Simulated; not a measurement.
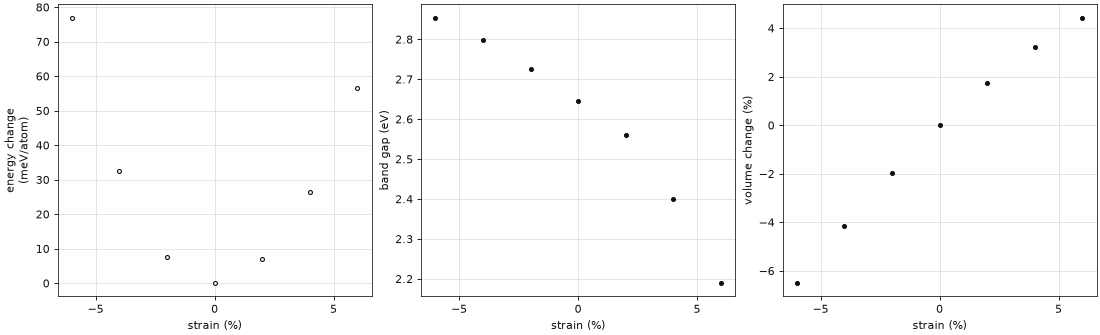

Plotted: energy change, band gap and volume change against strain for AlGaN₂, space group P-4m2 (No. 115).

Cell as given: a = 3.168 Å, b = 3.168 Å, c = 4.463 Å, α = 90.00°, β = 90.00°, γ = 90.00°; 4 atoms.

Calculation: energy, stress and cell of a relaxed crystal along a series of strains, atoms and what the cell freedom names relaxed within the symmetry; plane waves with PAW datasets, Γ-centred k mesh; energies extrapolated to zero smearing. Level: PBE, no spin polarisation.

```csv
setting,value
wave cutoff,420 eV
k mesh,8×8×6
occupations,Gaussian
smearing width,0.02 eV
strain kind,biaxial in the ab plane
cell freedom,length and tilt of c free
```

The numbers behind the figure:

| strain (%) | energy change (meV/atom) | band gap (eV) | volume change (%) |
| --- | --- | --- | --- |
| −6 | 76.94 | 2.854 | −6.51 |
| −4 | 32.47 | 2.798 | −4.17 |
| −2 | 7.71 | 2.726 | −1.99 |
| 0 | 0.00 | 2.645 | 0.00 |
| 2 | 6.93 | 2.560 | 1.75 |
| 4 | 26.36 | 2.399 | 3.24 |
| 6 | 56.51 | 2.189 | 4.43 |

Wall times with 4 atoms in the input: PBE single point, 2 s on one thread of Intel Xeon 6975P-C (Granite Rapids); PBE cell relaxation (6 runs), 26 to 32 s each on one thread of Arm Neoverse V2. The times give a sense of scale, and aren't a controlled comparison. The hosts were shared with other jobs. The program was a development build.
